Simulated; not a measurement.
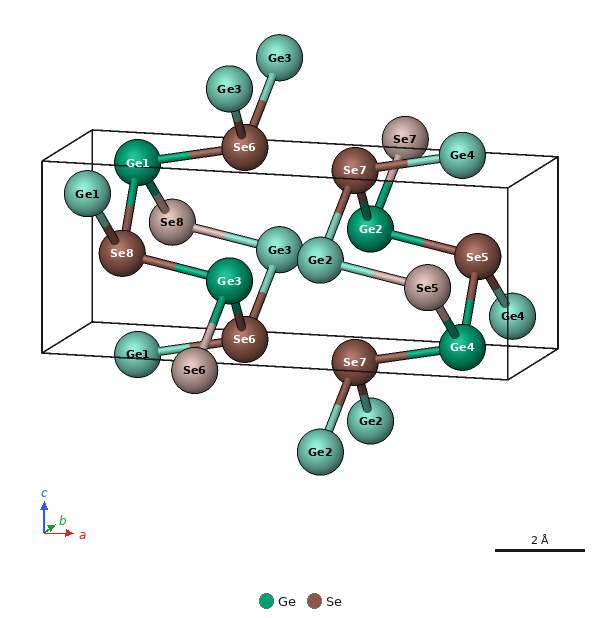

The structure of run A (ball-and-stick view of the cell of the calculation, seen slightly off an axis; neighbours outside the cell are drawn fainter; atoms are numbered from 1 in the order of the input). Near neighbours in the crystal (not all of them lie inside the picture): Ge has 3 Se at 2.58 to 2.60 Å; Se has 3 Ge at 2.58 to 2.60 Å.

# Two runs on GeSe

System: GeSe (Pnma, 8 atoms in the cell).
Method of run A: DFT, PBE-D4, plane waves, PAW, no spin polarisation.

The structure derives from an entry of the Crystallography Open Database. The geometry comes from this level: PBE. Text and figures count atoms from 1; the logs count them from 0 in places.

## Input, run A
```yaml
crystal:
  lattice:
    - [11.0031142427, 0.0, 0.0]
    - [0.0, 3.8828187102, 0.0]
    - [0.0, 0.0, 4.4165994187]
  atoms:
    - { symbol: Ge, position: [0.124497745, 0.75, 0.8882318259] }
    - { symbol: Ge, position: [0.624497745, 0.75, 0.6117681741] }
    - { symbol: Ge, position: [0.375502255, 0.25, 0.3882318259] }
    - { symbol: Ge, position: [0.875502255, 0.25, 0.1117681741] }
    - { symbol: Se, position: [0.8546979276, 0.75, 0.500711793] }
    - { symbol: Se, position: [0.3546979276, 0.75, -0.000711793] }
    - { symbol: Se, position: [0.6453020724, 0.25, 1.000711793] }
    - { symbol: Se, position: [0.1453020724, 0.25, 0.499288207] }
kpoints:
  mp_grid: { grid: [2, 6, 6] }
hamiltonian:
  xc: pbe
  dispersion: d4
scf:
  occupations: { method: fermi_dirac, width: 0.02 }
relax:
  f_tol: 0.005
  cell: {}
```

Launched with:
```bash
dft run input.yaml --threads 4 --pin off --max-ram 7372MiB --backend cpu --events-out ev --progress --plain --runs-dir out
```

Hardware: 4 threads of Arm Neoverse V1, 24 GiB of memory available, shared host.

## Output, shortened to warnings, some set-up lines, iterations and results (run A)
```
WARN: dispersion: an atom stands within reach of a switch of its C6 between two reference coordination numbers of its element: through that C6 alone, e_disp changes by 0.025 eV or more while the distances to its neighbours run over a stretch of 0.05 Å that contains this geometry (sites counted from 0 in the run's list of atoms or, in a supercell that it derives, in that cell's: here a list of 8) …
Basis set: ecut = 420 eV, 3707 PW (Γ), exchange–correlation on 150×54×60 points (8 copies of the dense FFT grid, shifted against one another)
Symmetry: 8 space group operations
k-points: 32 of 72
Initial density: superposition of atomic densities (neutral atoms: chi_scale 0, normalization atom), corrected by the library's trained network
[...]
SCF iter   1: F=—  HF=-39061.228475 eV  |F-HF|=—  |Δ(HF+E_count)|=         —  Δρ=1.36e-3  dr2=4.17e-3  ethr=1.77e-3  ⟨swp⟩=6.2  Hψ=7893  notcnv=0  defer=4
SCF iter   2: F=—  HF=-39061.226708 eV  |F-HF|=—  |Δ(HF+E_count)|=   1.77e-3  Δρ=7.49e-4  dr2=1.16e-3  ethr=3.47e-6  ⟨swp⟩=2.0  Hψ=4645  notcnv=0  defer=143
SCF iter   3: F=—  HF=-39061.227180 eV  |F-HF|=—  |Δ(HF+E_count)|=   4.72e-4  Δρ=2.18e-4  dr2=1.03e-4  ethr=9.65e-7  ⟨swp⟩=2.0  Hψ=4178  notcnv=0  defer=143
SCF iter   4: F=—  HF=-39061.227149 eV  |F-HF|=—  |Δ(HF+E_count)|=   3.08e-5  Δρ=9.88e-5  dr2=2.04e-5  ethr=8.58e-8  ⟨swp⟩=2.0  Hψ=4039  notcnv=0  defer=143
SCF iter   5: F=—  HF=-39061.227065 eV  |F-HF|=—  |Δ(HF+E_count)|=   8.35e-5  Δρ=2.56e-5  dr2=1.75e-6  ethr=1.70e-8  ⟨swp⟩=2.0  Hψ=4039  notcnv=0  defer=143
[... 80 lines ...]
SCF iter   4: F=—  HF=-39061.260255 eV  |F-HF|=—  |Δ(HF+E_count)|=   8.23e-9  Δρ=8.58e-7  dr2=6.26e-10  ethr=3.01e-11  ⟨swp⟩=2.0  Hψ=3584  notcnv=0
SCF iter   5: F=—  HF=-39061.260255 eV  |F-HF|=—  |Δ(HF+E_count)|=  6.55e-11  Δρ=2.52e-7  dr2=7.33e-11  ethr=1.00e-12  ⟨swp⟩=2.0  Hψ=3942  notcnv=0
SCF iter   6: F=-39061.260255 eV  HF=-39061.260255 eV  |F-HF|=1.46e-11  |Δ(HF+E_count)|=  8.73e-11  Δρ=5.93e-8  dr2=5.07e-12  ethr=1.00e-12  ⟨swp⟩=4.0  Hψ=7802  notcnv=0
SCF 11 converged in 6 iterations: F = -39061.260255 eV  dr2 = 5.07e-12
relax step  11: F+E_penalty+E_count = -39061.26025539 eV  Δ(F+E_penalty+E_count) = +1.123e-3 eV  max|allowed force component| = 9.444e-4 eV/Å  Δτ_max = 0.0000 Å  P = +0.001 …
basis re-selected at this cell: Δ(F+E_penalty+E_count) = +1.123e-3 eV, ΔP = +0.002 GPa vs the last step (what re-selecting the basis moved, of the pressure what is left beyond the Pulay correction that the steps carried, after the strain that the cell walked since its last selection, with what the …
SCF converged after 6 iterations
Free energy (F): -39061.260255 eV
Harris-Foulkes:  -39061.260255 eV  (|F-HF|=1.46e-11)
Internal energy: -39061.260255 eV  (E = F + TS)
E sigma→0 (E₀):  -39061.260255 eV
Entropy (-TS):   -0.000000 eV (-0.000 meV/atom)
Fermi energy:    9.274202 eV
--- Per-component energies (eV) ---
  E_band       = -2042.487088
  E_kinetic    = 912.979712
  E_local      = -18503.126523  (includes V_loc(G=0)·N_el)
  E_nonlocal   = -725.636019
  E_hartree    = 8631.739227
  E_xc         = -718.994932
  E_vxc        = -650.120550  (∫ρ·V_xc dr)
  E_paw        = -15705.229805  (= ΣΔE_a)
  E_vpaw       = -340.061037  (= ΣTr[D̂ρ^β])
  E_aug_tail   = -0.001176  (compensation charges beyond the density's cutoff)
  E_ewald      = -12949.654722
  E_disp       = -3.336017  (pairwise vdW)
  E_smearing   = -0.000000  (= −TS)
  E_closure    = 0.000000  (closes the sum)
  Σ components = -39061.260255   (vs F -39061.260255, Δ=0.00e0)
--- Forces (eV/Å), atoms counted from 1 ---
  atom   1  Ge     0.00022760     0.00000000     0.00014970
  atom   2  Ge     0.00022760    -0.00000000    -0.00014970
  atom   3  Ge    -0.00022760     0.00000000     0.00014970
  atom   4  Ge    -0.00022760    -0.00000000    -0.00014970
  atom   5  Se     0.00094442     0.00000000    -0.00008376
  atom   6  Se     0.00094442    -0.00000000     0.00008376
  atom   7  Se    -0.00094442     0.00000000    -0.00008376
  atom   8  Se    -0.00094442    -0.00000000     0.00008376
  max |Σ_I F_I| component: 1.36e-20 eV/Å
--- Stress (GPa, compression-positive) ---
        0.001648       0.000000      -0.000000
        0.000000       0.001343      -0.000000
       -0.000000      -0.000000       0.000470
  P = ⅓ Tr σ = 0.0012 GPa (0.012 kbar)
--- Relaxed structure (10 steps of the walk, 9 accepted, 1 SCFs on fresh bases) ---
  F+E_penalty+E_count = -39061.26025539 eV   max|allowed force component| = 9.444e-4 eV/Å   (the final SCF, on the basis selected at the relaxed cell)
  cell:  # Å, volume = 179.6953 Å³
    - [10.82615387059494, 0.0, 0.0]
[...]
```

For run B the input was changed thus:
```diff
-  xc: pbe
-  dispersion: d4
+  xc: r2scan
+  dispersion: rvv10
```

What does this change do to the results?

The total energies belong to different models, so their difference says nothing on which is more stable or more accurate. The volume per atom goes from 22.46 to 23.75 Å³. The functional changes from PBE to r2SCAN. The SCF takes 56 iterations over all geometry steps against 68. The default cutoff goes from 420 to 500 eV with the change. On the same kind of shared host run B took about 2 times as long.

## Output, shortened to warnings, some set-up lines, iterations and results (run B)
```
Basis set: ecut = 500 eV, 4787 PW (Γ), exchange–correlation on 360×128×160 points (64 copies of the dense FFT grid, shifted against one another)
Symmetry: 8 space group operations
k-points: 32 of 72
Initial density: superposition of atomic densities (neutral atoms: chi_scale 0, normalization atom), corrected by the library's trained network
[...]
SCF iter   1: F=—  HF=-39115.629455 eV  |F-HF|=—  |Δ(HF+E_count)|=         —  Δρ=5.16e-3  dr2=3.48e-2  dr2_τ=1.20e-2  ethr=1.77e-3  ⟨swp⟩=6.2  Hψ=8087  notcnv=0  defer=5
SCF iter   2: F=—  HF=-39115.665822 eV  |F-HF|=—  |Δ(HF+E_count)|=   3.64e-2  Δρ=2.45e-3  dr2=1.14e-2  dr2_τ=1.86e-4  ethr=2.90e-5  ⟨swp⟩=2.0  Hψ=4775  notcnv=0  defer=185
SCF iter   3: F=—  HF=-39115.667175 eV  |F-HF|=—  |Δ(HF+E_count)|=   1.35e-3  Δρ=1.14e-3  dr2=2.01e-3  dr2_τ=4.12e-5  ethr=9.50e-6  ⟨swp⟩=2.0  Hψ=2782  notcnv=0  defer=89
SCF iter   4: F=—  HF=-39115.667698 eV  |F-HF|=—  |Δ(HF+E_count)|=   5.24e-4  Δρ=2.39e-4  dr2=8.14e-5  dr2_τ=3.13e-6  ethr=1.68e-6  ⟨swp⟩=2.0  Hψ=3597  notcnv=0  defer=89
SCF iter   5: F=—  HF=-39115.667787 eV  |F-HF|=—  |Δ(HF+E_count)|=   8.82e-5  Δρ=9.62e-5  dr2=1.48e-5  dr2_τ=4.41e-7  ethr=6.78e-8  ⟨swp⟩=2.0  Hψ=4039  notcnv=0  defer=89
[... 64 lines ...]
SCF iter   3: F=—  HF=-39115.712538 eV  |F-HF|=—  |Δ(HF+E_count)|=   1.00e-5  Δρ=6.14e-6  dr2=3.78e-9  dr2_τ=2.62e-8  ethr=7.08e-11  ⟨swp⟩=2.0  Hψ=3584  notcnv=0
SCF iter   4: F=—  HF=-39115.712538 eV  |F-HF|=—  |Δ(HF+E_count)|=   3.48e-7  Δρ=7.03e-7  dr2=4.36e-10  dr2_τ=1.06e-10  ethr=3.15e-12  ⟨swp⟩=2.0  Hψ=3584  notcnv=0
SCF iter   5: F=-39115.712538 eV  HF=-39115.712538 eV  |F-HF|=7.28e-12  |Δ(HF+E_count)|=  2.04e-10  Δρ=1.50e-7  dr2=4.32e-11  dr2_τ=4.33e-12  ethr=1.00e-12  ⟨swp⟩=4.0  …
SCF 9 converged in 5 iterations: F = -39115.712538 eV  dr2 = 4.32e-11
relax step   9: F+E_penalty+E_count = -39115.71253848 eV  Δ(F+E_penalty+E_count) = -3.151e-4 eV  max|allowed force component| = 2.105e-4 eV/Å  Δτ_max = 0.0000 Å  P = +0.002 …
basis re-selected at this cell: Δ(F+E_penalty+E_count) = -3.151e-4 eV, ΔP = +0.001 GPa vs the last step (what re-selecting the basis moved, of the pressure what is left beyond the Pulay correction that the steps carried, after the strain that the cell walked since its last selection, with what the …
SCF converged after 5 iterations
Free energy (F): -39115.712538 eV
Harris-Foulkes:  -39115.712538 eV  (|F-HF|=7.28e-12)
Internal energy: -39115.712538 eV  (E = F + TS)
E sigma→0 (E₀):  -39115.712538 eV
Fermi energy:    8.478922 eV
--- Per-component energies (eV) ---
  E_band       = -2223.400269
  E_kinetic    = 910.507698
  E_local      = -19213.150615  (includes V_loc(G=0)·N_el)
  E_nonlocal   = -718.366404
  E_hartree    = 8944.623934
  E_xc         = -657.577834
  E_vxc        = -688.544613  (∫ρ·V_xc dr)
  E_paw        = -15817.305845  (= ΣΔE_a)
  E_vpaw       = -439.135653  (= ΣTr[D̂ρ^β])
  E_aug_tail   = -0.000666  (compensation charges beyond the density's cutoff)
  E_vtau       = 36.042566  (kinetic-family band-sum trace: ∫τ·v_τ [+ j·A + Jᵃ·Aᵃ] dr)
  E_ewald      = -12553.040664
  E_core_change = -11.402144  (= ΣΔE_core)
  E_smearing   = -0.000000  (= −TS)
  E_closure    = -0.000000  (closes the sum)
  Σ components = -39115.712538   (vs F -39115.712538, Δ=0.00e0)
--- Forces (eV/Å), atoms counted from 1 ---
  atom   1  Ge    -0.00005520     0.00000000     0.00013347
  atom   2  Ge    -0.00005520     0.00000000    -0.00013347
  atom   3  Ge     0.00005520     0.00000000     0.00013347
  atom   4  Ge     0.00005520     0.00000000    -0.00013347
  atom   5  Se     0.00010605     0.00000000    -0.00021054
  atom   6  Se     0.00010605     0.00000000     0.00021054
  atom   7  Se    -0.00010605     0.00000000    -0.00021054
  atom   8  Se    -0.00010605     0.00000000     0.00021054
  max |Σ_I F_I| component: 2.71e-20 eV/Å
--- Stress (GPa, compression-positive) ---
        0.001009       0.000000       0.000000
        0.000000      -0.000590       0.000000
        0.000000       0.000000       0.006398
  P = ⅓ Tr σ = 0.0023 GPa (0.023 kbar)
--- Relaxed structure (8 steps of the walk, 8 accepted, 1 SCFs on fresh bases) ---
  F+E_penalty+E_count = -39115.71253848 eV   max|allowed force component| = 2.105e-4 eV/Å   (the final SCF, on the basis selected at the relaxed cell)
  cell:  # Å, volume = 190.0145 Å³
[...]
```

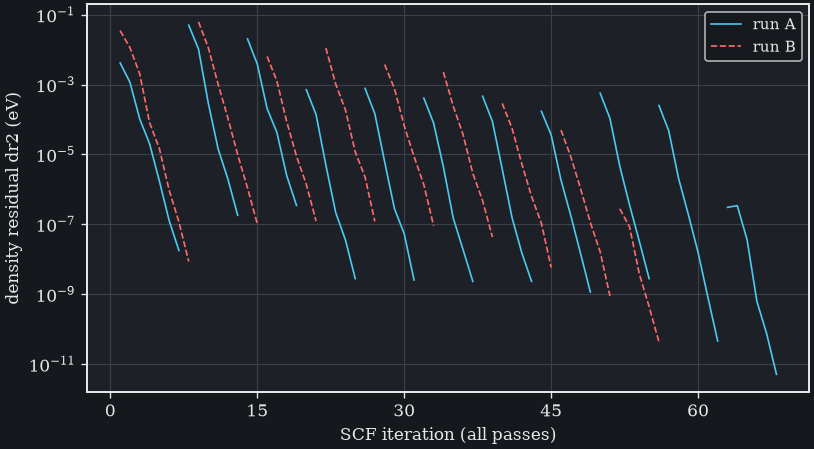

Convergence of the two runs: density residual dr2 against the SCF iteration. A break in a curve parts two SCF passes. Run A takes 68 iterations in all, and run B takes 56.

## The two runs side by side

```csv
quantity,run A,run B
outcome,converged,converged
free energy per atom (eV),−4882.6575,−4889.4641
pressure (GPa),0.00,0.00
volume per atom (Å³),22.46,23.75
largest force (eV/Å),0.001,0.000
SCF iterations,68,56
irreducible k-points,32,32
wall time (shared host),74 s,2.5 min
```
